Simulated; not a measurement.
# AlP: a line through a two-coordinate scan, part 2 of 2

One line of a two-coordinate grid on AlP (F-43m, No. 216; 4 atoms in the cell): equal normal strain along x, y and z is varied, at amplitude of mode 4 (102 cm⁻¹) = 0.000 Å.

DFT LDA, scalar-relativistic, plane waves, PAW.

## Step 6: Point (0.000 Å, 0.83 %)

The COD entry's cell or inner coordinates are ideal or old and differ from later refinements, so a difference from it is no clean test against experiment.

Contents of input.yaml:

```yaml
crystal:
  lattice:
    - [0.0, -2.7394996681, -2.7394996681]
    - [-2.7394996681, 0.0, -2.7394996681]
    - [2.7394996681, 2.7394996681, -5.4789993362]
  atoms:
    - { symbol: Al, position: [0.0, 0.0, 0.0] }
    - { symbol: Al, position: [0.5, 0.5, 0.5] }
    - { symbol: P, position: [0.375, 0.375, 0.875] }
    - { symbol: P, position: [0.875, 0.875, 0.375] }
basis:
  ecutwfc: 420
kpoints:
  mp_grid: { grid: [9, 9, 8] }
hamiltonian:
  xc: lda
  pseudopotentials: { kind: paw, paw: { folder: soft_1 } }
scf:
  occupations: { method: gaussian, width: 0.05 }
output:
  forces: true
  stress: true
  eigenvalues: true
```

The run is started by

```sh
dft run input.yaml --threads 1 --pin off --max-ram 2048MiB --backend cpu --events-out ev --progress --plain --runs-dir out
```

Standard output:

```text
Warning: <dir> the record states the generating functional pbe (its physics header spells it `PBE`), which answers neither for hamiltonian.xc's functional nor for the lda family's — results may be inconsistent (PPs are generated against a specific XC)
Warning: <dir> the record states the generating functional pbe (its physics header spells it `PBE`), which answers neither for hamiltonian.xc's functional nor for the lda family's — results may be inconsistent (PPs are generated against a specific XC)
Warning: crystal.symmetry: narrowed to the stabiliser of the k-point mesh — unitary ops 12 → 4; excluded 8 operations that carry a point of the 9×9×8 mesh (shift [0, 0, 0]) off the mesh (the run samples exactly the mesh kpoints.mp_grid names, as under crystal.symmetry.detect: false, and its converged state has the mesh's symmetry, not the crystal's; ε∞, the Born charges and the force constants of a linear response (`dielectric:` by the response, `phonons.method: dfpt`) are averaged over those of the crystal's operations that the state keeps within a tolerance, where `mesh_tensors`, `unaveraged_element` or `gamma_mean_max_change_ev_ang2` stands beside them; a row that `dielectric.field_direction` solves alone is averaged likewise, with nothing beside; a Γ-centred mesh of equal divisions is mapped onto itself by every operation and keeps the whole group, as does a half-shifted one under kpoints.further_shifts: images)
Warning: RAYON_NUM_THREADS=1 ignored (pool sized by the plan → 1); use --threads N
Engine: dft, x86_64-unknown-linux-gnu
Pseudopotentials: kind: paw
Pseudopotential: Al, paw, valence charge 3, recommended cutoff 420 eV (normal), <dir>
Pseudopotential: P, paw, valence charge 5, recommended cutoff 420 eV (normal), <dir>
Functional definition: SPW92
  exchange = slater_x
  correlation = pw_c
Crystal: 4 atoms, lattice volume = 82.238 Å³
Basis set: ecut = 420 eV, 1617 PW (Γ)
Bands: 12, of which v1, the nominal top of the filled ones, is band 8 counted from 1 (7 counted from 0)
Symmetry: 4 space group operations
k-points: 185 of 648 (time reversal used)
Non-local potential: Al, projectors of the file, l = 0: 2, l = 1: 2, l = 2: 1
Non-local potential: P, projectors of the file, l = 0: 2, l = 1: 2, l = 2: 1
PAW form: soft (Blöchl's): semilocal exchange-correlation on the pseudo side does not see the compensation charge
PAW frozen core: Al, regenerated for the run's functional, and the local potential with it (the file was generated under x = pbe(κ = 0.804, μ = 0.2195149727645171), c = pbe(β = 0.06672455060314922))
PAW frozen core: P, regenerated for the run's functional, and the local potential with it (the file was generated under x = pbe(κ = 0.804, μ = 0.2195149727645171), c = pbe(β = 0.06672455060314922))
PAW one-centre angular grid: Al, 110 points (default); XC on 64 Gauss nodes
PAW one-centre angular grid: P, 110 points (default); XC on 64 Gauss nodes
Initial density: superposition of atomic densities (chi_scale 0.1, normalization cell, long waves kept (reshape's long-wave potential 0.00 eV rms))
Initial wavefunctions: pseudopotential atomic-orbital guess
Functional: x = slater, c = lda
SCF iter   1: F=—  HF=-2480.805600 eV  |F-HF|=—  |Δ(HF+E_count)|=         —  Δρ=4.40e-2  dr2=2.09e0  ethr=3.10e-3  ⟨swp⟩=7.2  Hψ=17997  notcnv=0
preconditioner: auto → none  [insulator: Δε(μ)=2.232 eV  Ē_g=8.708 eV  σ=0.050 eV  W_gap=1.00  n_scr=16 (ndim 8)  ℏωp=16.4 eV  f_vac=0.000  D(μ)=0.00/eV (n_scr^D=0)  ε∞_Penn≈4.5]
SCF iter   2: F=—  HF=-2480.130569 eV  |F-HF|=—  |Δ(HF+E_count)|=   6.75e-1  Δρ=1.76e-2  dr2=1.80e-1  ethr=3.10e-3  ⟨swp⟩=3.0  Hψ=6556  notcnv=0
SCF iter   3: F=—  HF=-2480.075612 eV  |F-HF|=—  |Δ(HF+E_count)|=   5.50e-2  Δρ=5.92e-3  dr2=2.32e-2  ethr=1.13e-3  ⟨swp⟩=3.0  Hψ=3972  notcnv=0
SCF iter   4: F=—  HF=-2480.068528 eV  |F-HF|=—  |Δ(HF+E_count)|=   7.08e-3  Δρ=4.80e-4  dr2=1.76e-4  ethr=1.45e-4  ⟨swp⟩=2.2  Hψ=3382  notcnv=0
SCF iter   5: F=—  HF=-2480.068487 eV  |F-HF|=—  |Δ(HF+E_count)|=   4.11e-5  Δρ=4.46e-5  dr2=1.07e-6  ethr=1.10e-6  ⟨swp⟩=2.1  Hψ=3742  notcnv=0
SCF iter   6: F=—  HF=-2480.068488 eV  |F-HF|=—  |Δ(HF+E_count)|=   1.01e-6  Δρ=8.37e-6  dr2=6.93e-8  ethr=6.25e-10  ⟨swp⟩=9.1  Hψ=15470  notcnv=0
SCF iter   7: F=-2480.068488 eV  HF=-2480.068488 eV  |F-HF|=4.58e-10  |Δ(HF+E_count)|=   2.35e-8  Δρ=7.04e-7  dr2=6.29e-10  ethr=4.33e-10  ⟨swp⟩=2.9  Hψ=9040  notcnv=0
SCF 1 converged in 7 iterations: F = -2480.068488 eV  dr2 = 6.29e-10
SCF converged after 7 iterations
Free energy (F): -2480.068488 eV
Harris-Foulkes:  -2480.068488 eV  (|F-HF|=4.58e-10)
Internal energy: -2480.068488 eV  (E = F + TS)
E sigma→0 (E₀):  -2480.068488 eV
Fermi energy:    5.523689 eV
--- Per-component energies (eV) ---
  E_band       = 5.095676
  E_kinetic    = 183.537790
  E_local      = -161.493731  (includes V_loc(G=0)·N_el)
  E_nonlocal   = 88.824694
  E_hartree    = 50.133549
  E_xc         = -219.359731
  E_vxc        = -181.728499  (∫ρ·V_xc dr)
  E_paw        = -1949.138529  (= ΣΔE_a)
  E_vpaw       = -24.311957  (= ΣTr[D̂ρ^β])
  E_aug_tail   = -0.000007  (compensation charges beyond the density's cutoff)
  E_ewald      = -472.918659
  E_core_change = 0.346136  (= ΣΔE_core)
  E_smearing   = -0.000000  (= −TS)
  E_closure    = 0.000000  (closes the sum)
  Σ components = -2480.068488   (vs F -2480.068488, Δ=0.00e0)
--- Forces (eV/Å), atoms counted from 1 ---
  atom   1  Al    -0.00007877    -0.00007877     0.00007723
  atom   2  Al    -0.00007877    -0.00007877     0.00007723
  atom   3  P      0.00007791     0.00007791    -0.00007677
  atom   4  P      0.00007791     0.00007791    -0.00007677
  max |Σ_I F_I| component: 1.72e-6 eV/Å
--- Stress (GPa, compression-positive) ---
       -2.122901      -0.001854       0.001856
       -0.001854      -2.122901       0.001856
        0.001856       0.001856      -2.122914
  P = ⅓ Tr σ = -2.1229 GPa (-21.229 kbar)
--- Band table (eV; the first three rows and the last of 185) ---
  k-point 0: bands = ["-6.6935", "-5.0267", "-0.7759", "3.9944", "3.9944", "4.7538", "4.7539", "4.7539", "7.3758", "7.7683", "9.2144", "9.2144"]
  k-point 1: bands = ["-6.6503", "-5.1313", "-0.5858", "4.0159", "4.0159", "4.3618", "4.7135", "4.7135", "7.4103", "8.0248", "9.2631", "9.2938"]
  k-point 2: bands = ["-6.5225", "-5.3939", "-0.0687", "3.5088", "4.0791", "4.0791", "4.6060", "4.6060", "7.5123", "8.2442", "9.4944", "9.4944"]
  k-point 184: bands = ["-4.7192", "-4.7192", "-0.1099", "-0.1099", "1.9413", "1.9413", "2.9733", "2.9733", "8.1098", "8.1098", "9.8364", "9.8364"]
```

Run time: 13 s. Hardware: 1 thread of Intel Xeon 6975P-C (Granite Rapids), shared host; peak memory 0.5 GiB.

That is 14 meV from the zero.

## Step 7: The run at (0.000 Å, 1.67 %)

Changes to input.yaml since step 6:

```diff
@@ -2,5 +2,5 @@
   lattice:
-    - [0.0, -2.7394996681, -2.7394996681]
-    - [-2.7394996681, 0.0, -2.7394996681]
-    - [2.7394996681, 2.7394996681, -5.4789993362]
+    - [0.0, -2.7623220396, -2.7623220397]
+    - [-2.7623220396, 0.0, -2.7623220397]
+    - [2.7623220396, 2.7623220396, -5.5246440793]
   atoms:
```

The run is started by

```sh
dft run input.yaml --threads 1 --pin off --max-ram 2048MiB --backend cpu --events-out ev --progress --plain --runs-dir out
```

Standard output:

```text
Warning: <dir> the record states the generating functional pbe (its physics header spells it `PBE`), which answers neither for hamiltonian.xc's functional nor for the lda family's — results may be inconsistent (PPs are generated against a specific XC)
Warning: <dir> the record states the generating functional pbe (its physics header spells it `PBE`), which answers neither for hamiltonian.xc's functional nor for the lda family's — results may be inconsistent (PPs are generated against a specific XC)
Warning: crystal.symmetry: narrowed to the stabiliser of the k-point mesh — unitary ops 12 → 4; excluded 8 operations that carry a point of the 9×9×8 mesh (shift [0, 0, 0]) off the mesh (the run samples exactly the mesh kpoints.mp_grid names, as under crystal.symmetry.detect: false, and its converged state has the mesh's symmetry, not the crystal's; ε∞, the Born charges and the force constants of a linear response (`dielectric:` by the response, `phonons.method: dfpt`) are averaged over those of the crystal's operations that the state keeps within a tolerance, where `mesh_tensors`, `unaveraged_element` or `gamma_mean_max_change_ev_ang2` stands beside them; a row that `dielectric.field_direction` solves alone is averaged likewise, with nothing beside; a Γ-centred mesh of equal divisions is mapped onto itself by every operation and keeps the whole group, as does a half-shifted one under kpoints.further_shifts: images)
Warning: RAYON_NUM_THREADS=1 ignored (pool sized by the plan → 1); use --threads N
[... 7 set-up lines as earlier in the session ...]
Crystal: 4 atoms, lattice volume = 84.311 Å³
Basis set: ecut = 420 eV, 1701 PW (Γ)
Bands: 12, of which v1, the nominal top of the filled ones, is band 8 counted from 1 (7 counted from 0)
[... 1 set-up line as earlier in the session ...]
k-points: 185 of 648 (time reversal used)
[... 10 set-up lines as earlier in the session ...]
SCF iter   1: F=—  HF=-2480.734357 eV  |F-HF|=—  |Δ(HF+E_count)|=         —  Δρ=4.27e-2  dr2=2.05e0  ethr=3.10e-3  ⟨swp⟩=7.2  Hψ=17992  notcnv=0
preconditioner: auto → none  [insulator: Δε(μ)=2.259 eV  Ē_g=8.603 eV  σ=0.050 eV  W_gap=1.00  n_scr=16 (ndim 8)  ℏωp=16.2 eV  f_vac=0.000  D(μ)=0.00/eV (n_scr^D=0)  ε∞_Penn≈4.5]
SCF iter   2: F=—  HF=-2480.088691 eV  |F-HF|=—  |Δ(HF+E_count)|=   6.46e-1  Δρ=1.73e-2  dr2=1.81e-1  ethr=3.10e-3  ⟨swp⟩=3.0  Hψ=6541  notcnv=0
SCF iter   3: F=—  HF=-2480.035621 eV  |F-HF|=—  |Δ(HF+E_count)|=   5.31e-2  Δρ=5.96e-3  dr2=2.44e-2  ethr=1.13e-3  ⟨swp⟩=3.0  Hψ=3990  notcnv=0
SCF iter   4: F=—  HF=-2480.028408 eV  |F-HF|=—  |Δ(HF+E_count)|=   7.21e-3  Δρ=4.56e-4  dr2=1.66e-4  ethr=1.52e-4  ⟨swp⟩=2.1  Hψ=3342  notcnv=0
SCF iter   5: F=—  HF=-2480.028374 eV  |F-HF|=—  |Δ(HF+E_count)|=   3.45e-5  Δρ=4.50e-5  dr2=1.06e-6  ethr=1.04e-6  ⟨swp⟩=2.1  Hψ=3722  notcnv=0
SCF iter   6: F=—  HF=-2480.028375 eV  |F-HF|=—  |Δ(HF+E_count)|=   1.43e-6  Δρ=8.21e-6  dr2=6.62e-8  ethr=6.25e-10  ⟨swp⟩=9.2  Hψ=15481  notcnv=0
SCF iter   7: F=-2480.028375 eV  HF=-2480.028375 eV  |F-HF|=5.64e-10  |Δ(HF+E_count)|=   2.17e-8  Δρ=7.64e-7  dr2=7.76e-10  ethr=4.14e-10  ⟨swp⟩=3.0  Hψ=9088  notcnv=0
SCF 1 converged in 7 iterations: F = -2480.028375 eV  dr2 = 7.76e-10
SCF converged after 7 iterations
Free energy (F): -2480.028375 eV
Harris-Foulkes:  -2480.028375 eV  (|F-HF|=5.64e-10)
Internal energy: -2480.028375 eV  (E = F + TS)
E sigma→0 (E₀):  -2480.028375 eV
Fermi energy:    5.311082 eV
--- Per-component energies (eV) ---
  E_band       = 2.280701
  E_kinetic    = 181.971205
  E_local      = -165.173333  (includes V_loc(G=0)·N_el)
  E_nonlocal   = 88.405191
  E_hartree    = 51.044207
  E_xc         = -218.644240
  E_vxc        = -180.839511  (∫ρ·V_xc dr)
  E_paw        = -1948.966141  (= ΣΔE_a)
  E_vpaw       = -24.171527  (= ΣTr[D̂ρ^β])
  E_aug_tail   = -0.000007  (compensation charges beyond the density's cutoff)
  E_ewald      = -469.011393
  E_core_change = 0.346136  (= ΣΔE_core)
  E_smearing   = -0.000000  (= −TS)
  E_closure    = 0.000000  (closes the sum)
  Σ components = -2480.028375   (vs F -2480.028375, Δ=0.00e0)
--- Forces (eV/Å), atoms counted from 1 ---
  atom   1  Al    -0.00007856    -0.00007856     0.00007868
  atom   2  Al    -0.00007856    -0.00007856     0.00007868
  atom   3  P      0.00007338     0.00007338    -0.00007533
  atom   4  P      0.00007338     0.00007338    -0.00007533
  max |Σ_I F_I| component: 1.04e-5 eV/Å
--- Stress (GPa, compression-positive) ---
       -4.036398      -0.001719       0.001728
       -0.001719      -4.036398       0.001728
        0.001728       0.001728      -4.036400
  P = ⅓ Tr σ = -4.0364 GPa (-40.364 kbar)
--- Band table (eV; the first three rows and the last of 185) ---
  k-point 0: bands = ["-6.7884", "-5.1818", "-0.9024", "3.7753", "3.7754", "4.5202", "4.5202", "4.5202", "7.0483", "7.3254", "8.9459", "8.9459"]
  k-point 1: bands = ["-6.7464", "-5.2812", "-0.7191", "3.7965", "3.7965", "4.1262", "4.4808", "4.4808", "7.0825", "7.5917", "8.9874", "9.0234"]
  k-point 2: bands = ["-6.6222", "-5.5321", "-0.2185", "3.2806", "3.8588", "3.8588", "4.3758", "4.3758", "7.1835", "7.8571", "9.2195", "9.2195"]
  k-point 184: bands = ["-4.8839", "-4.8839", "-0.2725", "-0.2725", "1.7758", "1.7758", "2.7872", "2.7872", "7.8678", "7.8678", "9.5474", "9.5474"]
```

Run time: 12 s. Hardware: 1 thread of Intel Xeon 6975P-C (Granite Rapids), shared host; peak memory 0.51 GiB.

On the map this point reads 54 meV.

## Step 8: Point (0.000 Å, 2.50 %)

Changes to input.yaml since step 7:

```diff
@@ -2,5 +2,5 @@
   lattice:
-    - [0.0, -2.7623220396, -2.7623220397]
-    - [-2.7623220396, 0.0, -2.7623220397]
-    - [2.7623220396, 2.7623220396, -5.5246440793]
+    - [0.0, -2.7848727163, -2.7848727163]
+    - [-2.7848727163, 0.0, -2.7848727163]
+    - [2.7848727163, 2.7848727163, -5.5697454325]
   atoms:
```

The run is started by

```sh
dft run input.yaml --threads 1 --pin off --max-ram 2048MiB --backend cpu --events-out ev --progress --plain --runs-dir out
```

Standard output:

```text
[... 34 lines left out ...]
SCF 1 converged in 7 iterations: F = -2479.964765 eV  dr2 = 9.43e-10
SCF converged after 7 iterations
Free energy (F): -2479.964765 eV
Harris-Foulkes:  -2479.964765 eV  (|F-HF|=6.97e-10)
Internal energy: -2479.964765 eV  (E = F + TS)
E sigma→0 (E₀):  -2479.964765 eV
Fermi energy:    5.106932 eV
--- Per-component energies (eV) ---
  E_band       = -0.416988
  E_kinetic    = 180.475864
  E_local      = -168.778145  (includes V_loc(G=0)·N_el)
  E_nonlocal   = 88.022389
  E_hartree    = 51.941634
  E_xc         = -217.953183
  E_vxc        = -179.979358  (∫ρ·V_xc dr)
  E_paw        = -1948.805907  (= ΣΔE_a)
  E_vpaw       = -24.041298  (= ΣTr[D̂ρ^β])
  E_aug_tail   = -0.000007  (compensation charges beyond the density's cutoff)
  E_ewald      = -465.213545
  E_core_change = 0.346136  (= ΣΔE_core)
  E_smearing   = -0.000000  (= −TS)
  E_closure    = 0.000000  (closes the sum)
  Σ components = -2479.964765   (vs F -2479.964765, Δ=0.00e0)
--- Forces (eV/Å), atoms counted from 1 ---
  atom   1  Al    -0.00008214    -0.00008214     0.00008031
  atom   2  Al    -0.00008214    -0.00008214     0.00008031
  atom   3  P      0.00007750     0.00007750    -0.00007578
  atom   4  P      0.00007750     0.00007750    -0.00007578
  max |Σ_I F_I| component: 9.28e-6 eV/Å
--- Stress (GPa, compression-positive) ---
       -5.716875      -0.001594       0.001585
       -0.001594      -5.716875       0.001585
        0.001585       0.001585      -5.716877
  P = ⅓ Tr σ = -5.7169 GPa (-57.169 kbar)
--- Band table (eV; the first three rows and the last of 185) ---
  k-point 0: bands = ["-6.8796", "-5.3307", "-1.0240", "3.5659", "3.5659", "4.2965", "4.2966", "4.2966", "6.7331", "6.8993", "8.6877", "8.6877"]
  k-point 1: bands = ["-6.8389", "-5.4252", "-0.8472", "3.5867", "3.5867", "3.8997", "4.2581", "4.2581", "6.7669", "7.1751", "8.7231", "8.7633"]
  k-point 2: bands = ["-6.7182", "-5.6650", "-0.3624", "3.0608", "3.6481", "3.6481", "4.1555", "4.1555", "6.8665", "7.4791", "8.9550", "8.9550"]
  k-point 184: bands = ["-5.0423", "-5.0423", "-0.4288", "-0.4288", "1.6180", "1.6180", "2.6091", "2.6091", "7.6332", "7.6332", "9.2651", "9.2651"]
```

It took 14 s on 1 thread of Intel Xeon 6975P-C (Granite Rapids), shared host; peak memory 0.51 GiB.

That is 117 meV from the zero.

## Step 9: The line in numbers

The summary covers parts 1 to 2.

```
equal normal strain along x, y and z (%)  step  energy (meV)  slope (meV per %)  pressure (GPa)  band gap on the k-mesh (eV)
                                   −2.50     3           137               −114             8.0                         1.35
                                   −1.67     4            60                −73             5.0                         1.40
                                   −0.83     5            14                −35             2.4                         1.45
                                    0.00     –             0                  0             0.0                         1.50
                                    0.83     6            14                 32            −2.1                         1.54
                                    1.67     7            54                 63            −4.0                         1.58
                                    2.50     8           117                 90            −5.7                         1.62
```

Energies count from the relaxed high-symmetry cell. Rows without a step come from runs not printed here or follow by symmetry. Slopes come from the forces (and the stress, where the cell changes), not from differences of energies.

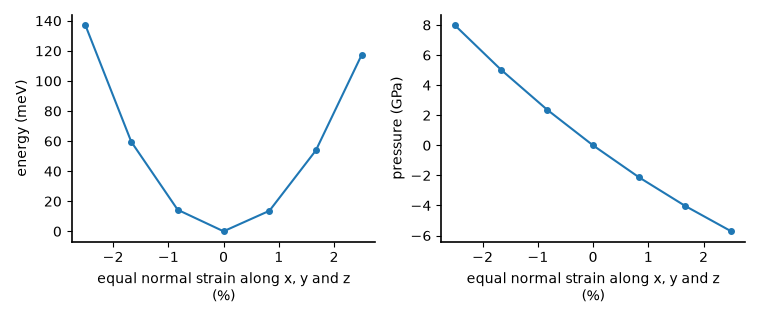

Energy and pressure along the line.

In words: The lowest point of the line is at 0.00 %, 0 meV from the zero. Energies and slopes round the minimum, fitted together, put the minimum at 0.000 %, with a curvature of about 41 meV per %². The highest point computed, at −2.50 %, lies 137 meV above the lowest. This is one cut through a surface in two coordinates; it holds the lowest point sampled, which need not be a minimum. A rigid map gives upper bounds: relaxing the other coordinates can only lower a point.

These are semilocal Kohn-Sham gaps, which aren't the measured quantity. Such gaps usually fall short of the measured ones.
